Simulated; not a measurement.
## Si16O31 (charge +1): field-gradient calculation (part 3 of 3)

Continued. System: Si16O31 (defect cell, 47 atoms in the cell, total charge +1). Method: DFT, PBE, plane-wave PAW, default files, scalar-relativistic, spin-polarised; cutoff 420 eV, 2×2×2 k-mesh, Fermi–Dirac smearing of 0.01 eV, collinear spins. The structure derives from an entry of the Crystallography Open Database. It belongs to a series of runs on one base structure; here: O vacancy, charge +1, host positions.

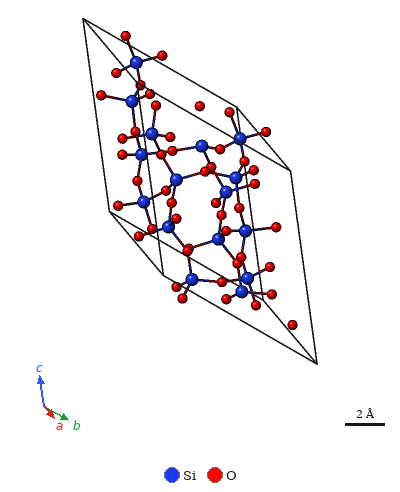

*The structure as given in the input (ball-and-stick view of the reduced cell, seen slightly off an axis; bonded neighbours outside the cell are drawn too).*

**Output, continued**
```
  k-point 2 ↑: bands = ["-19.0193", "-18.9568", "-18.5708", "-18.4970", "-18.4323", "-18.1903", "-18.1123", "-17.9907", "-17.8682", "-17.7424", "-17.6420", "-17.5132", "-17.4874", "-17.4511", "-17.2868", "-17.1823", "-17.1101", "-17.0056", "-16.8193", "-16.7974", "-16.7558", "-16.6540", "-16.6011", "-16.5357", "-16.5135", "-16.4699", "-16.4536", "-16.4087", "-16.2722", "-16.1847", "-16.1707", "-8.7422", "-8.6572", "-8.2431", "-7.8238", "-7.7399", "-7.5042", "-7.4781", "-7.3697", "-6.4712",
      "-6.4330", "-6.1722", "-6.1327", "-6.0382", "-5.9240", "-5.4992", "-5.4451", "-5.4021", "-5.0907", "-4.9982", "-4.9369", "-4.8668", "-4.7914", "-4.7714", "-4.6540", "-4.6174", "-4.5596", "-4.4580", "-4.4359", "-4.3762", "-4.3522", "-4.3014", "-3.6835", "-3.0752", "-2.7427", "-2.6526", "-2.4932", "-2.4676", "-2.2775", "-2.1805", "-2.1439", "-2.1026", "-2.0623", "-2.0032", "-1.9616", "-1.9446", "-1.8680", "-1.8546", "-1.7948", "-1.7612",
      "-1.7496", "-1.7228", "-1.6905", "-1.6464", "-1.5729", "-1.5318", "-1.4633", "-1.4150", "-1.2923", "-1.2468", "-1.2336", "-1.2081", "-1.1758", "-1.1389", "-1.0690", "-1.0580", "-1.0111", "-0.9525", "-0.9091", "-0.8860", "-0.7535", "-0.7283", "-0.7044", "-0.6389", "-0.5030", "-0.4597", "-0.3599", "-0.2426", "-0.2103", "-0.1503", "-0.0809", "-0.0787", "-0.0453", "-0.0117", "0.0267", "0.1189", "0.1988", "0.2870", "0.3345", "0.4454",
      "0.5244", "0.5815", "0.6103", "0.6399", "0.8647", "4.2445", "6.6582", "6.8282", "7.3169", "7.6812", "8.6221", "8.6910", "8.7885", "9.0091", "9.0907", "9.1049", "9.3531", "9.3919", "9.6287", "9.6836", "9.7634", "9.7910", "9.8285", "9.9270", "9.9422", "10.0572", "10.0917", "10.1638", "10.2303", "10.3347", "10.3806", "10.4291", "10.5024", "10.5836", "10.6298", "10.6907", "10.7633", "10.8086", "10.9642", "11.0836",
      "11.1695", "11.2268", "11.3360", "11.3838", "11.4303", "11.5861", "11.6590", "11.7540", "11.8181", "11.8960", "12.0173", "12.1007"]
  k-point 7 ↓: bands = ["-18.9882", "-18.8921", "-18.5190", "-18.4309", "-18.2377", "-18.1929", "-18.1446", "-18.0903", "-17.8239", "-17.7795", "-17.6878", "-17.5511", "-17.4489", "-17.2518", "-17.2238", "-17.1874", "-17.0010", "-16.9667", "-16.9300", "-16.7721", "-16.7327", "-16.6808", "-16.6354", "-16.5579", "-16.4960", "-16.4475", "-16.4024", "-16.3943", "-16.3026", "-16.2027", "-16.1573", "-8.9273", "-8.5767", "-7.8449", "-7.7537", "-7.5938", "-7.5346", "-7.5048", "-7.4834", "-6.5517",
      "-6.4096", "-6.3176", "-6.0786", "-6.0465", "-5.7566", "-5.3985", "-5.3737", "-5.3215", "-5.1694", "-5.1370", "-4.9228", "-4.7745", "-4.7702", "-4.6613", "-4.6372", "-4.6095", "-4.5655", "-4.5121", "-4.4609", "-4.4001", "-4.3236", "-4.2926", "-3.2621", "-2.9686", "-2.6710", "-2.5857", "-2.4517", "-2.4053", "-2.3448", "-2.2806", "-2.2413", "-2.1547", "-2.1390", "-2.0614", "-1.9312", "-1.8746", "-1.8340", "-1.8022", "-1.7744", "-1.7128",
      "-1.6987", "-1.6136", "-1.5726", "-1.5637", "-1.4916", "-1.4755", "-1.4292", "-1.3636", "-1.3456", "-1.2906", "-1.2535", "-1.2075", "-1.1885", "-1.1340", "-1.1204", "-1.0355", "-1.0193", "-0.9921", "-0.9454", "-0.9083", "-0.8105", "-0.7805", "-0.5733", "-0.4918", "-0.4566", "-0.4095", "-0.3138", "-0.2527", "-0.1855", "-0.1382", "-0.0779", "-0.0173", "-0.0005", "0.0646", "0.0990", "0.1644", "0.2185", "0.3612", "0.4128", "0.4937",
      "0.5852", "0.6243", "0.7414", "0.7622", "1.3781", "4.8239", "7.1122", "7.1743", "7.3693", "7.4187", "8.7910", "8.8183", "8.9350", "8.9901", "9.1248", "9.1779", "9.4887", "9.5917", "9.6300", "9.6711", "9.7501", "9.7929", "9.8442", "9.9311", "10.0421", "10.0562", "10.1427", "10.1983", "10.2929", "10.3815", "10.4009", "10.4672", "10.5285", "10.6179", "10.7517", "10.7867", "10.8589", "10.8993", "10.9723", "11.0502",
      "11.1198", "11.2245", "11.2395", "11.3058", "11.4482", "11.5054", "11.5480", "11.6217", "11.8107", "11.9508", "11.9768", "12.1175"]
--- Löwdin populations: 47 sites ---
  site symbol       q [e]    m [muB]
     0     Si      2.1606     0.0036
     1     Si      2.1667     0.0000
     2     Si      2.1672    -0.0000
     3     Si      2.4205     0.2786
     4     Si      2.1631    -0.0004
     5     Si      2.1659     0.0001
     6     Si      2.1592     0.0025
     7     Si      2.1675    -0.0000
     8     Si      2.1699     0.0011
     9     Si      2.1752    -0.0000
    10     Si      2.1749     0.0000
    11     Si      2.1658     0.0014
    12     Si      2.1747    -0.0000
    13     Si      2.1712     0.0041
    14     Si      2.4243     0.2605
    15     Si      2.1759    -0.0000
    16      O      6.7883     0.0145
    17      O      6.7993     0.0006
    18      O      6.7989     0.0001
    19      O      6.7483     0.0677
    20      O      6.7984     0.0006
    21      O      6.7966     0.0007
    22      O      6.7444     0.0552
    23      O      6.8004     0.0003
    24      O      6.7971     0.0009
    25      O      6.7846     0.0126
    26      O      6.7389     0.0601
    27      O      6.7952     0.0000
    28      O      6.7367     0.0561
    29      O      6.7965     0.0003
    30      O      6.7954     0.0005
    31      O      6.7939     0.0007
    32      O      6.7989     0.0003
    33      O      6.7927     0.0036
    34      O      6.7942     0.0034
    35      O      6.7963     0.0001
    36      O      6.7963     0.0011
    37      O      6.7976    -0.0000
    38      O      6.7989     0.0002
    39      O      6.8022     0.0009
    40      O      6.7849     0.0184
    41      O      6.7958     0.0007
    42      O      6.7949     0.0013
    43      O      6.7590     0.0518
    44      O      6.7996     0.0003
    45      O      6.7996     0.0004
    46      O      6.7622     0.0401
  spilling = 0.013702 (of n_electrons = 249.000000)
```

**File populations.tsv**
```
# site	symbol	l	j	q_up	q_dn
# orbitals = lowdin
# n_electrons = 249.000000
# spilling = 0.013702
0	Si	0_3S	-	0.335106	0.334171
0	Si	1_3P	-	0.746996	0.744345
1	Si	0_3S	-	0.334928	0.334922
1	Si	1_3P	-	0.748405	0.748405
2	Si	0_3S	-	0.334881	0.334883
2	Si	1_3P	-	0.748720	0.748724
3	Si	0_3S	-	0.464729	0.356946
3	Si	1_3P	-	0.884821	0.714029
4	Si	0_3S	-	0.334679	0.334857
4	Si	1_3P	-	0.746666	0.746856
5	Si	0_3S	-	0.334754	0.334725
5	Si	1_3P	-	0.748219	0.748174
6	Si	0_3S	-	0.334557	0.333855
6	Si	1_3P	-	0.746299	0.744536
7	Si	0_3S	-	0.335002	0.335003
7	Si	1_3P	-	0.748755	0.748777
8	Si	0_3S	-	0.339479	0.339252
8	Si	1_3P	-	0.746000	0.745161
9	Si	0_3S	-	0.339887	0.339885
9	Si	1_3P	-	0.747695	0.747730
10	Si	0_3S	-	0.339737	0.339713
10	Si	1_3P	-	0.747750	0.747734
11	Si	0_3S	-	0.339924	0.339730
11	Si	1_3P	-	0.743666	0.742485
12	Si	0_3S	-	0.339948	0.339957
12	Si	1_3P	-	0.747396	0.747412
13	Si	0_3S	-	0.340434	0.339137
13	Si	1_3P	-	0.747232	0.744391
14	Si	0_3S	-	0.462445	0.362166
14	Si	1_3P	-	0.879985	0.719731
15	Si	0_3S	-	0.339942	0.339941
15	Si	1_3P	-	0.747991	0.748000
16	O	0_2S	-	0.797737	0.796915
16	O	1_2P	-	2.603664	2.589940
17	O	0_2S	-	0.797359	0.797342
17	O	1_2P	-	2.602556	2.602008
18	O	0_2S	-	0.797359	0.797359
18	O	1_2P	-	2.602148	2.602067
19	O	0_2S	-	0.802698	0.798361
19	O	1_2P	-	2.605318	2.541912
20	O	0_2S	-	0.797202	0.797242
20	O	1_2P	-	2.602338	2.601665
21	O	0_2S	-	0.797069	0.797096
21	O	1_2P	-	2.601537	2.600855
22	O	0_2S	-	0.802418	0.798757
22	O	1_2P	-	2.597432	2.545844
23	O	0_2S	-	0.797327	0.797324
23	O	1_2P	-	2.603002	2.602714
24	O	0_2S	-	0.796614	0.796556
24	O	1_2P	-	2.602388	2.601533
25	O	0_2S	-	0.797089	0.796502
25	O	1_2P	-	2.601541	2.589484
26	O	0_2S	-	0.803203	0.801212
26	O	1_2P	-	2.596270	2.538199
27	O	0_2S	-	0.796600	0.796600
27	O	1_2P	-	2.601021	2.600991
28	O	0_2S	-	0.802990	0.800418
28	O	1_2P	-	2.593381	2.539874
29	O	0_2S	-	0.796588	0.796582
29	O	1_2P	-	2.601815	2.601489
30	O	0_2S	-	0.796044	0.796100
30	O	1_2P	-	2.601883	2.601338
31	O	0_2S	-	0.796282	0.796329
31	O	1_2P	-	2.601009	2.600266
32	O	0_2S	-	0.792989	0.792980
32	O	1_2P	-	2.606593	2.606321
33	O	0_2S	-	0.793196	0.793170
33	O	1_2P	-	2.604974	2.601356
34	O	0_2S	-	0.793235	0.793208
34	O	1_2P	-	2.605546	2.602211
35	O	0_2S	-	0.792970	0.793004
35	O	1_2P	-	2.605222	2.605066
36	O	0_2S	-	0.792719	0.792753
36	O	1_2P	-	2.605977	2.604860
37	O	0_2S	-	0.792823	0.792871
37	O	1_2P	-	2.605971	2.605958
38	O	0_2S	-	0.792590	0.792648
38	O	1_2P	-	2.606949	2.606736
39	O	0_2S	-	0.793246	0.793188
39	O	1_2P	-	2.608291	2.607438
40	O	0_2S	-	0.793943	0.793107
40	O	1_2P	-	2.607694	2.590131
41	O	0_2S	-	0.793546	0.793563
41	O	1_2P	-	2.604679	2.603975
42	O	0_2S	-	0.793484	0.793488
42	O	1_2P	-	2.604603	2.603275
43	O	0_2S	-	0.796753	0.790243
43	O	1_2P	-	2.608661	2.563322
44	O	0_2S	-	0.793264	0.793264
44	O	1_2P	-	2.606691	2.606396
45	O	0_2S	-	0.793264	0.793262
45	O	1_2P	-	2.606726	2.606303
46	O	0_2S	-	0.795280	0.789689
46	O	1_2P	-	2.605836	2.571375
```

**File rho_z.tsv**
```
# z_ang	rho[e/angstrom^3]	rho_spin[e/angstrom^3]
# format = dft-planar-average/11
# lattice	0.000000000	7.220000000	7.300000000
# lattice	7.090000000	0.000000000	7.300000000
# lattice	7.090000000	7.220000000	0.000000000
# sites	47
# site	14	3.367750000	3.415060000	3.416400000
# site	14	10.457750000	10.635060000	10.716400000
# site	14	7.267250000	11.024940000	7.066400000
# site	14	7.267250000	3.804940000	7.066400000
# site	14	10.812250000	7.025060000	7.533600000
# site	14	3.722250000	7.025060000	7.533600000
# site	14	6.912750000	7.414940000	11.183600000
# site	14	6.912750000	7.414940000	3.883600000
# site	14	5.161520000	5.350020000	5.358200000
# site	14	12.251520000	12.570020000	12.658200000
# site	14	5.473480000	9.089980000	9.008200000
# site	14	12.563480000	9.089980000	9.008200000
# site	14	9.018480000	8.960020000	5.591800000
# site	14	9.018480000	8.960020000	12.891800000
# site	14	8.706520000	5.479980000	9.241800000
# site	14	8.706520000	12.699980000	9.241800000
# site	8	4.261090000	4.512500000	4.365400000
# site	8	11.351090000	11.732500000	11.665400000
# site	8	6.373910000	9.927500000	8.015400000
# site	8	6.373910000	2.707500000	8.015400000
# site	8	9.918910000	8.122500000	6.584600000
# site	8	2.828910000	8.122500000	6.584600000
# site	8	7.806090000	6.317500000	10.234600000
# site	8	7.806090000	6.317500000	2.934600000
# site	8	7.749370000	8.050300000	5.029700000
# site	8	7.749370000	8.050300000	12.329700000
# site	8	9.975630000	6.389700000	8.679700000
# site	8	2.885630000	6.389700000	8.679700000
# site	8	6.430630000	4.440300000	5.920300000
# site	8	6.430630000	11.660300000	5.920300000
# site	8	4.204370000	2.779700000	2.270300000
# site	8	11.294370000	9.999700000	9.570300000
# site	8	7.827360000	12.165700000	8.000800000
# site	8	2.807640000	2.274300000	4.350800000
# site	8	9.897640000	9.494300000	11.650800000
# site	8	6.352640000	8.555700000	10.249200000
# site	8	6.352640000	8.555700000	2.949200000
# site	8	4.282360000	5.884300000	6.599200000
# site	8	11.372360000	5.884300000	6.599200000
# site	8	4.892100000	7.797600000	8.241700000
# site	8	11.982100000	7.797600000	8.241700000
# site	8	5.742900000	6.642400000	4.591700000
# site	8	5.742900000	6.642400000	11.891700000
# site	8	2.197900000	4.187600000	2.708300000
# site	8	9.287900000	11.407600000	10.008300000
# site	8	8.437100000	10.252400000	6.358300000
# site	8	8.437100000	3.032400000	6.358300000
0.000000	1.647097e-1	1.538958e-4
0.140543	2.040989e-1	2.157209e-4
0.281087	2.467942e-1	3.128527e-4
0.421630	2.828605e-1	4.517578e-4
0.562173	3.023912e-1	6.205717e-4
0.702716	2.997357e-1	7.985704e-4
0.843260	2.761578e-1	9.433791e-4
0.983803	2.386395e-1	9.836149e-4
1.124346	1.973655e-1	8.750376e-4
1.264889	1.616130e-1	6.535710e-4
1.405433	1.361924e-1	4.115588e-4
1.545976	1.228486e-1	2.398810e-4
1.686519	1.230012e-1	1.896471e-4
1.827063	1.387548e-1	2.789276e-4
1.967606	1.737937e-1	5.270569e-4
2.108149	2.309996e-1	9.658296e-4
2.248692	3.072320e-1	1.636629e-3
2.389236	3.937781e-1	2.558756e-3
2.529779	4.823874e-1	3.644103e-3
2.670322	5.674059e-1	4.687214e-3
2.810865	6.422020e-1	5.495117e-3
2.951409	6.978796e-1	6.001130e-3
3.091952	7.274842e-1	6.271802e-3
3.232495	7.283874e-1	6.451261e-3
3.373039	6.992853e-1	6.642536e-3
3.513582	6.396127e-1	6.753679e-3
3.654125	5.543920e-1	6.517584e-3
3.794668	4.557574e-1	5.783961e-3
3.935212	3.577186e-1	4.721823e-3
4.075755	2.712534e-1	3.632393e-3
4.216298	2.031586e-1	2.687040e-3
4.356841	1.559895e-1	1.920428e-3
4.497385	1.284563e-1	1.329390e-3
4.637928	1.171899e-1	9.037682e-4
4.778471	1.194990e-1	6.315808e-4
4.919015	1.351575e-1	5.077813e-4
5.059558	1.643974e-1	5.237188e-4
5.200101	2.040372e-1	6.515343e-4
5.340644	2.467331e-1	8.358928e-4
5.481188	2.826991e-1	9.804235e-4
5.621731	3.021898e-1	9.804437e-4
5.762274	2.996019e-1	8.216003e-4
5.902817	2.760901e-1	5.966263e-4
6.043361	2.385635e-1	3.965067e-4
6.183904	1.972267e-1	2.493898e-4
6.324447	1.614155e-1	1.521607e-4
6.464991	1.360044e-1	9.313595e-5
6.605534	1.227839e-1	5.706792e-5
6.746077	1.232087e-1	3.516975e-5
6.886620	1.393808e-1	2.434078e-5
7.027164	1.749788e-1	2.283595e-5
7.167707	2.329686e-1	3.099305e-5
7.308250	3.104483e-1	4.953536e-5
7.448793	3.991830e-1	7.785814e-5
7.589337	4.914644e-1	1.172001e-4
7.729880	5.821139e-1	1.696370e-4
7.870423	6.653425e-1	2.163589e-4
8.010966	7.330760e-1	2.109165e-4
8.151510	7.773273e-1	1.473034e-4
8.292053	7.920621e-1	1.074418e-4
8.432596	7.723534e-1	1.543783e-4
8.573140	7.156960e-1	2.284338e-4
8.713683	6.265823e-1	2.397576e-4
8.854226	5.176513e-1	1.880685e-4
8.994769	4.052140e-1	1.249365e-4
9.135313	3.041125e-1	7.799862e-5
9.275856	2.243014e-1	4.955297e-5
9.416399	1.690637e-1	3.792760e-5
9.556942	1.362291e-1	4.137780e-5
9.697486	1.215364e-1	5.626964e-5
9.838029	1.217289e-1	7.953063e-5
9.978572	1.361344e-1	1.113267e-4
```

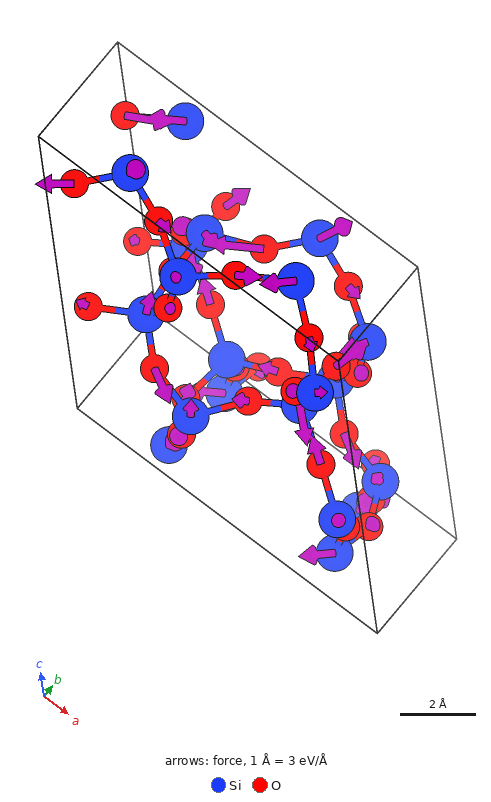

*Forces on the atoms as pink arrows (ball-and-stick view of the reduced cell, seen slightly off an axis).*

The largest act on O27 (4.59 eV/Å); Si5 (4.49 eV/Å); O20 (4.13 eV/Å); O32 (3.82 eV/Å), among others. Atoms are counted from 1 in the order of the input and aren't labelled in the picture. The geometry is not a stationary point of this energy.

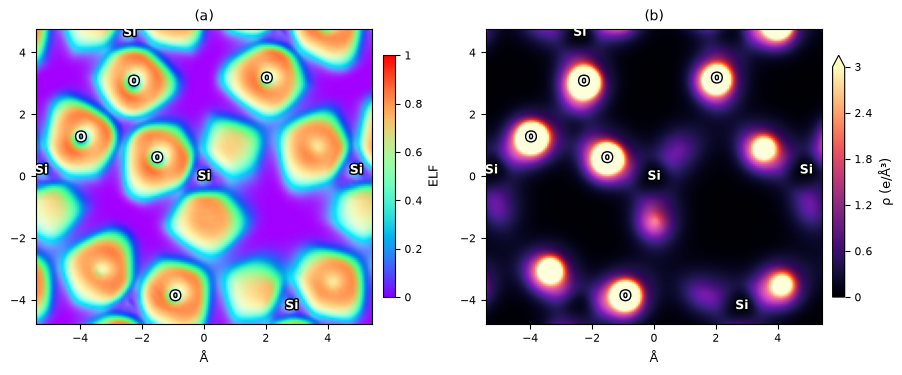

*(a) ELF; (b) valence charge density (pseudo) on the (111) plane of the calculation cell.*

The plane passes through Si and O nuclei. The density dies away to nearly zero in the voids. The fields are those of the smooth PAW valence density.

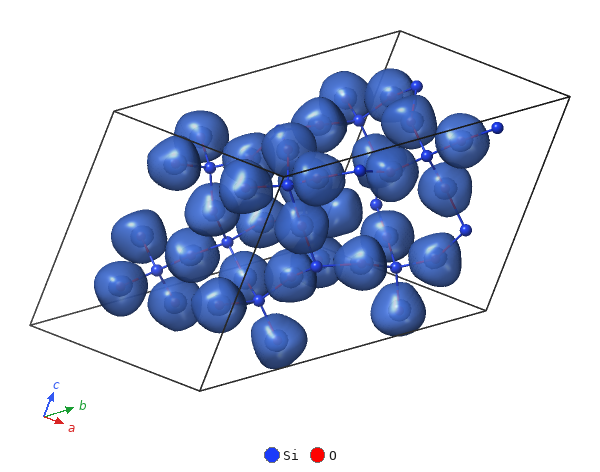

*Isosurface of the electron localisation function at 0.7 (blue), seen at an oblique angle. Core shells and regions of very low density are left out. Sticks mark near contacts. The outline is the calculation cell.*

Values along some short contacts: Si–O (1.55 Å): the ELF peaks at about 0.85 between the atoms, which marks a polar covalent bond.

Timing: a run of the calculation behind this (47 atoms in its input) needed 76 s of wall time on 4 threads of Arm Neoverse V2. The command was `dft run input.yaml --threads 4 --pin off --max-ram 8192MiB --backend cpu --events-out ev --progress --plain --runs-dir out`. The machine was shared, and the program was a development build.
